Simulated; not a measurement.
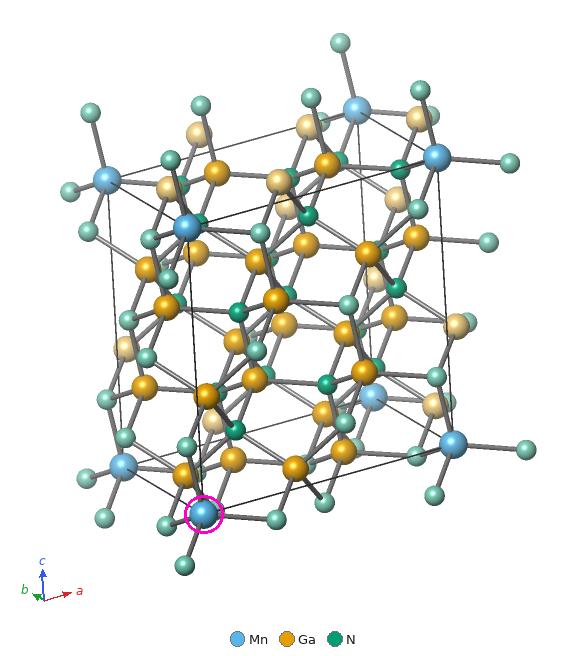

The crystal in a ball-and-stick representation, seen slightly off an axis. One simulation cell is framed, with atoms on its boundary repeated. Neighbours across the faces are drawn wherever a bond reaches them, in fainter colours.

The composition is MnGa17N18.

**How many neighbours does Ga have, and of what kind?**

Four N in a tetrahedral arrangement.

**What element is marked by the ring, and how is it coordinated?**

It is the only manganese atom in the cell, bonded to four N in a tetrahedral arrangement.

**In how many dimensions do the bonds extend?**

The bonds build a three-dimensional framework.

Provenance: a structure listed in the Materials Project, repeated into a supercell with a point defect put in. The atoms were relaxed in a fixed cell with the program, DFT PBE, scalar-relativistic, plane waves, PAW.

Cost: the PBE relaxation behind this (36 atoms in its input) took 75 s on 4 threads of AMD EPYC (Zen 3), with a peak memory of 2.1 GiB. The host was shared, so the time is rough. The program was a development build.
